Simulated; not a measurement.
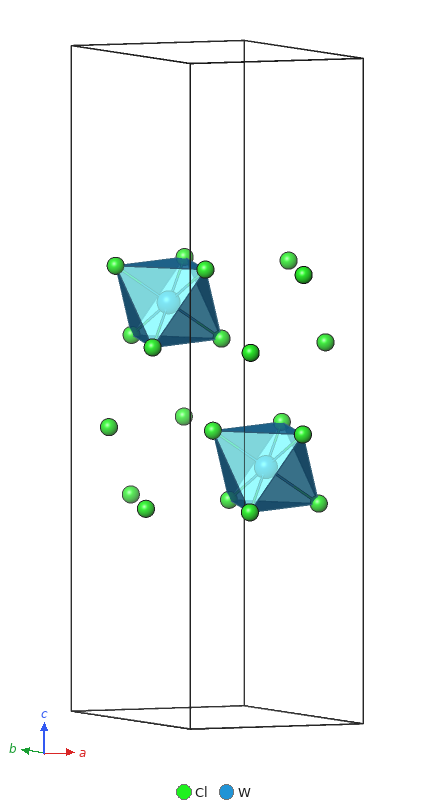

Polyhedral model, viewed from the side at a slight tilt. Lines trace the edges of the simulation cell.

WCl$_{6}$, a = 6.12 Å, b = 6.12 Å, c = 23.25 Å, α = 90.00°, β = 90.00°, γ = 120.00°.

Method: DFT PBE+D3(BJ), scalar-relativistic, plane waves, PAW; an energy cutoff of 420 eV, k-point mesh 6×6×1, Gaussian smearing of 0.05 eV, no spin polarisation.

What is the electronic character?

A semiconductor at this level, with a gap of 1.71 eV, indirect; the smallest direct gap is 1.74 eV.

The initial geometry was a structure based on an entry of the Crystallography Open Database, from which, or from its relaxed cell, a slab was cut. Earlier steps of the study may have refined or changed the cell and positions. The program was used for an electronic-structure calculation on it.

The PBE+D3(BJ) single point behind this (14 atoms in its input) took 4.2 min on 2 threads of Arm Neoverse V1, with a peak memory of 2.1 GiB. The host was shared, and the program was a development build.
